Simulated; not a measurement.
**GaSb: a changed input and its effect**

System: GaSb (slab, 6 atoms in the cell).
Method of run 1: DFT PBEsol, scalar-relativistic, plane waves, PAW, no spin polarisation.

The structure derives from an entry of the Crystallography Open Database. The input holds or restrains some coordinates. Text and figures count atoms from 1; the logs count them from 0 in places.

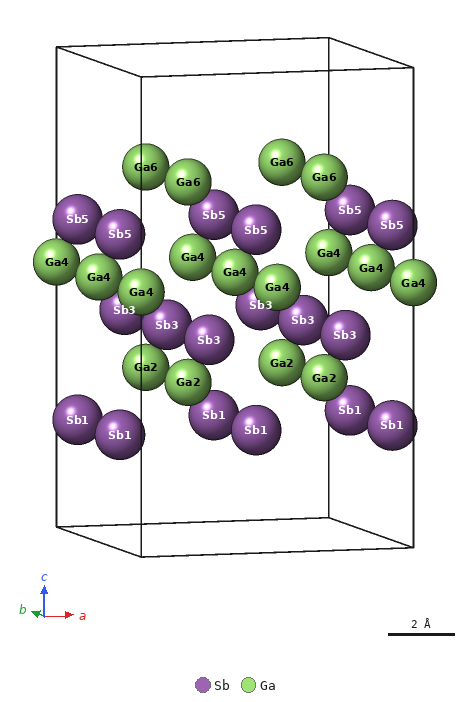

Figure 1. The input geometry (spheres-only view of the 2 × 2 repeat of the cell, with the vacuum cut short, seen slightly off an axis; atoms are numbered from 1 in the order of the input). An atom can appear more than once, as a periodic image.

Input file, run 1:
```yaml
crystal:
  lattice:
    - [4.3212908972, 0.0, 0.0]
    - [0.0, 4.3212908972, 0.0]
    - [0.0, 0.0, 24.6390352422]
  atoms:
    - { symbol: Sb, position: [0.0, 0.5, 0.3449810399] }
    - { symbol: Ga, position: [0.5, 0.5, 0.4069886239] }
    - { symbol: Sb, position: [0.5, 0.0, 0.468996208] }
    - { symbol: Ga, position: [0.0, 0.0, 0.531003792] }
    - { symbol: Sb, position: [0.0, 0.5, 0.5930113761] }
    - { symbol: Ga, position: [0.5, 0.5, 0.6550189601] }
basis:
  ecutwfc: 420
kpoints:
  mp_grid: { grid: [7, 7, 1] }
hamiltonian:
  xc: pbesol
scf:
  occupations: { method: gaussian, width: 0.1 }
output:
  forces: true
  eigenvalues: true
  write_density: true
  write_potential: true
  elf: true
  volumetric_format: npy
relax:
  adjacent_minimum: "off"
  f_tol: 0.03
  max_steps: 70
  constraints: [{ sites: [0, 1, 2] }]
efield:
  axis: 3
  dipole_correction: true
  ramp_width: 0.04
```

Command:
```bash
dft run input.yaml --threads 2 --pin off --max-ram 5120MiB --backend cpu --events-out ev --progress --plain --runs-dir out
```

Hardware: 2 threads of AMD EPYC (Zen 5), 32 GiB of memory available, shared host.

Output, shortened to warnings, some set-up lines, iterations and results (run 1):
```
WARN: The output density's exchange-correlation potential varies sharply where the density is thin. Do not read a vacuum level from v_tot or v_xc, or from such a field of the output density. On a cell that repeats whose density bears no net charge and no dipole along the vacuum's axis use v_es (v_loc + v_h of the components); under efield.dipole_correction with no amplitude use v_es + v_field, …
Basis set: ecut = 420 eV, 9003 PW (Γ), exchange–correlation on 60×60×360 points (8 copies of the dense FFT grid, shifted against one another)
Symmetry: 4 space group operations
k-points: 16 of 49
Initial density: superposition of atomic densities (neutral atoms: chi_scale 0, normalization atom), corrected by the library's trained network
[...]
SCF iter   1: F=—  HF=-30451.772224 eV  |F-HF|=—  |Δ(HF+E_count)|=         —  Δρ=2.11e-3  dr2=7.99e-2  ethr=1.77e-3  p=0.089 e·Å  D=3.49e-2 V/Å  ΔV_dip=-0.86 eV  …
SCF iter   2: F=—  HF=-30451.757243 eV  |F-HF|=—  |Δ(HF+E_count)|=   1.50e-2  Δρ=9.37e-4  dr2=1.09e-2  ethr=9.51e-5  p=0.091 e·Å  D=3.57e-2 V/Å  ΔV_dip=-0.88 eV  …
SCF iter   3: F=—  HF=-30451.757422 eV  |F-HF|=—  |Δ(HF+E_count)|=   1.78e-4  Δρ=5.13e-4  dr2=3.36e-3  ethr=1.30e-5  p=0.093 e·Å  D=3.64e-2 V/Å  ΔV_dip=-0.90 eV  …
SCF iter   4: F=—  HF=-30451.757170 eV  |F-HF|=—  |Δ(HF+E_count)|=   2.52e-4  Δρ=3.24e-4  dr2=7.12e-4  ethr=4.00e-6  p=0.093 e·Å  D=3.67e-2 V/Å  ΔV_dip=-0.90 eV  …
SCF iter   5: F=—  HF=-30451.756955 eV  |F-HF|=—  |Δ(HF+E_count)|=   2.15e-4  Δρ=1.48e-4  dr2=1.65e-4  ethr=8.48e-7  p=0.094 e·Å  D=3.70e-2 V/Å  ΔV_dip=-0.91 eV  …
[... 23 lines ...]
SCF iter   4: F=—  HF=-30451.775602 eV  |F-HF|=—  |Δ(HF+E_count)|=   1.37e-6  Δρ=7.65e-6  dr2=1.11e-6  ethr=4.45e-9  p=0.093 e·Å  D=3.67e-2 V/Å  ΔV_dip=-0.90 eV  …
SCF iter   5: F=—  HF=-30451.775602 eV  |F-HF|=—  |Δ(HF+E_count)|=   5.61e-9  Δρ=4.75e-6  dr2=2.63e-7  ethr=1.32e-9  p=0.093 e·Å  D=3.67e-2 V/Å  ΔV_dip=-0.90 eV  …
SCF iter   6: F=-30451.775602 eV  HF=-30451.775602 eV  |F-HF|=1.65e-8  |Δ(HF+E_count)|=   2.21e-8  Δρ=1.07e-6  dr2=3.98e-8  ethr=1.19e-10  p=0.093 e·Å  D=3.67e-2 V/Å  …
SCF 4 converged in 6 iterations: F = -30451.775602 eV  dr2 = 3.98e-8
relax step   4: F+E_penalty+E_count = -30451.77560219 eV  Δ(F+E_penalty+E_count) = -8.941e-5 eV  max|allowed force component| = 9.088e-3 eV/Å  Δτ_max = 0.0069 Å  (6 SCF …
WARN: The output density's exchange-correlation potential varies sharply where the density is thin. Do not read a vacuum level from v_tot or v_xc, or from such a field of the output density. On a cell that repeats whose density bears no net charge and no dipole along the vacuum's axis use v_es …
SCF converged after 6 iterations
Free energy (F): -30451.775602 eV
Harris-Foulkes:  -30451.775602 eV  (|F-HF|=1.65e-8)
Internal energy: -30451.749969 eV  (E = F + TS)
E sigma→0 (E₀):  -30451.762786 eV
Entropy (-TS):   -0.025633 eV (-4.272 meV/atom)
Fermi energy:    -0.269575 eV
Dipole field:    D = 0.036689 V/Å  (p = 0.093289 e·Å, saw-weighted, corrected)
Work function:   Φ+ = 4.3425 eV   Φ− = 5.2465 eV
[...]
```

For run 2 the input was changed thus:
```diff
-  occupations: { method: gaussian, width: 0.1 }
+  occupations: { method: fermi_dirac, width: 0.2 }
+  n_extra_bands: 16
-  write_density: true
-  write_potential: true
-  elf: true
-  volumetric_format: npy
```

How does run 2 compare with run 1?

The total energy of run 2 is 4.0 meV per atom lower, which comes with the changed settings and measures no stability. The largest force goes from 0.331 to 0.233 eV/Å. The SCF takes 21 iterations over all geometry steps against 25.

Output, shortened to warnings, some set-up lines, iterations and results (run 2):
```
Basis set: ecut = 420 eV, 9003 PW (Γ), exchange–correlation on 60×60×360 points (8 copies of the dense FFT grid, shifted against one another)
Symmetry: 4 space group operations
k-points: 16 of 49
Initial density: superposition of atomic densities (neutral atoms: chi_scale 0, normalization atom), corrected by the library's trained network
[...]
SCF iter   1: F=—  HF=-30451.999334 eV  |F-HF|=—  |Δ(HF+E_count)|=         —  Δρ=2.04e-3  dr2=7.80e-2  ethr=1.77e-3  p=0.089 e·Å  D=3.49e-2 V/Å  ΔV_dip=-0.86 eV  …
SCF iter   2: F=—  HF=-30451.986395 eV  |F-HF|=—  |Δ(HF+E_count)|=   1.29e-2  Δρ=7.70e-4  dr2=5.55e-3  ethr=9.29e-5  p=0.077 e·Å  D=3.02e-2 V/Å  ΔV_dip=-0.74 eV  …
SCF iter   3: F=—  HF=-30451.986838 eV  |F-HF|=—  |Δ(HF+E_count)|=   4.43e-4  Δρ=5.37e-4  dr2=1.97e-3  ethr=6.60e-6  p=0.077 e·Å  D=3.02e-2 V/Å  ΔV_dip=-0.74 eV  …
SCF iter   4: F=—  HF=-30451.986287 eV  |F-HF|=—  |Δ(HF+E_count)|=   5.51e-4  Δρ=1.34e-4  dr2=1.11e-4  ethr=2.35e-6  p=0.076 e·Å  D=3.00e-2 V/Å  ΔV_dip=-0.74 eV  …
SCF iter   5: F=—  HF=-30451.986283 eV  |F-HF|=—  |Δ(HF+E_count)|=   4.27e-6  Δρ=4.77e-5  dr2=2.32e-5  ethr=1.32e-7  p=0.077 e·Å  D=3.03e-2 V/Å  ΔV_dip=-0.75 eV  …
[... 19 lines ...]
relax step   3: F+E_penalty+E_count = -30452.01343547 eV  Δ(F+E_penalty+E_count) = -5.441e-3 eV  max|allowed force component| = 1.980e-2 eV/Å  Δτ_max = 0.0406 Å  (7 SCF …
SCF iter   1: F=—  HF=-30452.013452 eV  |F-HF|=—  |Δ(HF+E_count)|=         —  Δρ=1.20e-6  dr2=1.99e-8  ethr=2.37e-11  p=0.077 e·Å  D=3.01e-2 V/Å  ΔV_dip=-0.74 eV  …
SCF iter   2: F=-30452.013435 eV  HF=-30452.013435 eV  |F-HF|=4.50e-9  |Δ(HF+E_count)|=   1.66e-5  Δρ=9.92e-7  dr2=6.41e-9  ethr=2.37e-11  p=0.077 e·Å  D=3.02e-2 V/Å  …
SCF 4 converged in 2 iterations: F = -30452.013435 eV  dr2 = 6.41e-9
relax step   4: F+E_penalty+E_count = -30452.01343548 eV  Δ(F+E_penalty+E_count) = -9.361e-9 eV  max|allowed force component| = 1.979e-2 eV/Å  Δτ_max = 0.0000 Å  (2 SCF …
SCF converged after 2 iterations
Free energy (F): -30452.013435 eV
Harris-Foulkes:  -30452.013435 eV  (|F-HF|=4.50e-9)
Internal energy: -30451.560674 eV  (E = F + TS)
E sigma→0 (E₀):  -30451.787055 eV
Entropy (-TS):   -0.452761 eV (-75.460 meV/atom)
Fermi energy:    -0.249449 eV
Dipole field:    D = 0.030161 V/Å  (p = 0.076689 e·Å, saw-weighted, corrected)
Work function:   Φ+ = 4.4074 eV   Φ− = 5.1505 eV
Levels:          The Fermi level and band energies are counted from a zero that moves with the ramp; work functions are not
--- Per-component energies (eV) ---
  E_band       = -1417.251615
  E_kinetic    = 965.404733
  E_local      = -66825.497492  (includes V_loc(G=0)·N_el)
  E_nonlocal   = 2364.903566
  E_hartree    = 32621.230295
  E_xc         = -614.662373
  E_vxc        = -459.199736  (∫ρ·V_xc dr)
  E_paw        = -19341.024017  (= ΣΔE_a)
  E_vpaw       = -2705.390349  (= ΣTr[D̂ρ^β])
  E_aug_tail   = -0.000352  (compensation charges beyond the density's cutoff)
  E_efield     = 0.001156  (sawtooth field / dipole correction)
  E_vefield    = 0.081593  (∫n·V_field dr)
  E_ewald      = 20374.499304
  E_core_change = 3.584505  (= ΣΔE_core)
  E_smearing   = -0.452761  (= −TS)
  E_closure    = -0.000000  (closes the sum)
  Σ components = -30452.013435   (vs F -30452.013435, Δ=0.00e0)
--- Forces (eV/Å), atoms counted from 1 ---
  atom   1  Sb     0.00000000     0.00000000     0.09279886
  atom   2  Ga     0.00000000     0.00000000    -0.23290703
  atom   3  Sb     0.00000000     0.00000000     0.11851909
  atom   4  Ga     0.00000000     0.00000000     0.01979296
  atom   5  Sb     0.00000000     0.00000000     0.00373235
  atom   6  Ga     0.00000000     0.00000000    -0.00193816
  max |Σ_I F_I| component: 1.94e-6 eV/Å
--- Relaxed structure (4 steps of the walk, 4 accepted, 0 SCFs on fresh bases) ---
  F+E_penalty+E_count = -30452.01343548 eV   max|allowed force component| = 1.979e-2 eV/Å
  atoms:
    - { symbol: Sb, position: [0.0, 0.5, 0.34498103990000006] }
    - { symbol: Ga, position: [0.5, 0.5, 0.4069886239] }
    - { symbol: Sb, position: [0.5, 0.0, 0.4689962080000001] }
    - { symbol: Ga, position: [0.0, 0.0, 0.5308370762309611] }
    - { symbol: Sb, position: [0.0, 0.5, 0.5934180606112008] }
    - { symbol: Ga, position: [0.5, 0.5, 0.6608193902951248] }
```

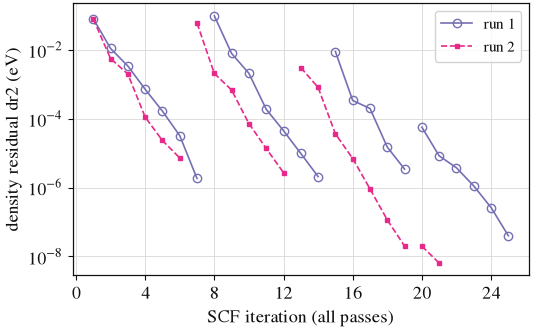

Figure 2. Convergence of the two runs: density residual dr2 against the SCF iteration. A break in a curve parts two SCF passes. Run 1 takes 25 iterations in all, and run 2 takes 21.

The two runs side by side:

| quantity | run 1 | run 2 |
| --- | --- | --- |
| outcome | converged | converged |
| free energy per atom (eV) | −5075.2959 | −5075.3356 |
| energy per atom, smearing taken to zero (eV) | −5075.2938 | −5075.2978 |
| gap on the mesh (eV) | 0.00 | 0.00 |
| work function (eV) | 4.34 | – |
| largest force (eV/Å) | 0.331 | 0.233 |
| SCF iterations | 25 | 21 |
| irreducible k-points | 16 | 16 |
| wall time (shared host) | 23 s | 24 s |

For run 1: Warnings: the exchange-correlation potential is rough where the density is thin. For run 2: These settings are looser than, or depart from, a standard set-up, so the numbers are not reference values for this system.
